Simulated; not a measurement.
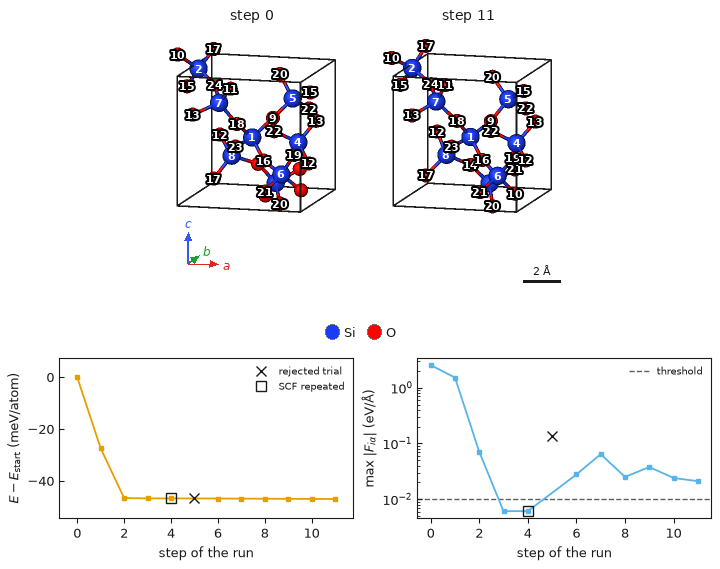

First and last geometry of a relaxation of crystalline SiO2 (set up in P2_12_12_1), with the history of the run. A ball-and-stick model of the cell of the calculation, seen slightly off an axis.

Case: the database's cell, atoms relaxed.

Level of theory: DFT r2SCAN, scalar-relativistic, plane waves, PAW.

The input:
```yaml
crystal:
  lattice:
    - [7.09, 0.0, 0.0]
    - [0.0, 7.22, 0.0]
    - [0.0, 0.0, 7.3]
  atoms:
    - { symbol: Si, position: [0.475, 0.473, 0.468] }
    - { symbol: Si, position: [0.025, 0.527, 0.968] }
    - { symbol: Si, position: [0.525, 0.973, 0.032] }
    - { symbol: Si, position: [0.975, 0.027, 0.532] }
    - { symbol: Si, position: [0.728, 0.741, 0.734] }
    - { symbol: Si, position: [0.772, 0.259, 0.234] }
    - { symbol: Si, position: [0.272, 0.241, 0.766] }
    - { symbol: Si, position: [0.228, 0.759, 0.266] }
    - { symbol: O, position: [0.601, 0.625, 0.598] }
    - { symbol: O, position: [0.899, 0.375, 0.098] }
    - { symbol: O, position: [0.399, 0.125, 0.902] }
    - { symbol: O, position: [0.101, 0.875, 0.402] }
    - { symbol: O, position: [0.093, 0.115, 0.689] }
    - { symbol: O, position: [0.407, 0.885, 0.189] }
    - { symbol: O, position: [0.907, 0.615, 0.811] }
    - { symbol: O, position: [0.593, 0.385, 0.311] }
    - { symbol: O, position: [0.104, 0.685, 0.096] }
    - { symbol: O, position: [0.396, 0.315, 0.596] }
    - { symbol: O, position: [0.896, 0.185, 0.404] }
    - { symbol: O, position: [0.604, 0.815, 0.904] }
    - { symbol: O, position: [0.69, 0.08, 0.129] }
    - { symbol: O, position: [0.81, 0.92, 0.629] }
    - { symbol: O, position: [0.31, 0.58, 0.371] }
    - { symbol: O, position: [0.19, 0.42, 0.871] }
basis:
  ecutwfc: 500
kpoints:
  mp_grid: { grid: [4, 4, 4] }
hamiltonian:
  xc: r2scan
scf:
  occupations: { method: gaussian, width: 0.02 }
output:
  forces: true
  stress: true
  eigenvalues: true
relax:
  adjacent_minimum: "off"
  f_tol: 0.01
  max_steps: 40
```

Launched with:
```bash
dft run input.yaml --threads 4 --pin off --max-ram 10240MiB --backend cpu --events-out ev --progress --plain --runs-dir out
```

> Did the run converge, and what did it change?

The run was cut off at its time limit before it had confirmed the relaxation, so the last structure need not be the relaxed one. The largest moves, 0.28 Å, are those of O17, O18, O19 and O20. O18 goes roughly along [3 1 3]. Largest moves by element: O 0.28 Å, Si 0.13 Å. The lattice vectors keep their values. Near-neighbour distances that change, for instance: Si1–O9 1.704 → 1.609 Å, Si1–O16 1.555 → 1.608 Å, Si5–O15 1.660 → 1.609 Å, Si1–O23 1.571 → 1.613 Å. Bond angles that change, for instance: Si3–O11–Si7 171.9° → 162.2°, Si3–O14–Si8 152.3° → 160.5°, Si2–O24–Si7 151.4° → 148.1°. The space group stays P2_12_12_1 (No. 19). The energy falls by 46.9 meV per atom in 9 accepted moves (11 points after the start). Largest force component: 2.6 eV/Å at the start, 0.021 eV/Å at the end. The line search rejected the trial step at point 5 of the run, counted from 0. 1 step only repeated the SCF at the same geometry. The forces were under the threshold at step 3, but the run went on from there.

Timing: the r2SCAN relaxation behind this (24 atoms in its input) was stopped at its time limit after 11 min of wall time on 4 threads of Arm Neoverse V1, with a peak memory of 2.1 GiB. The host was shared, so the time is rough. The program was a development build.
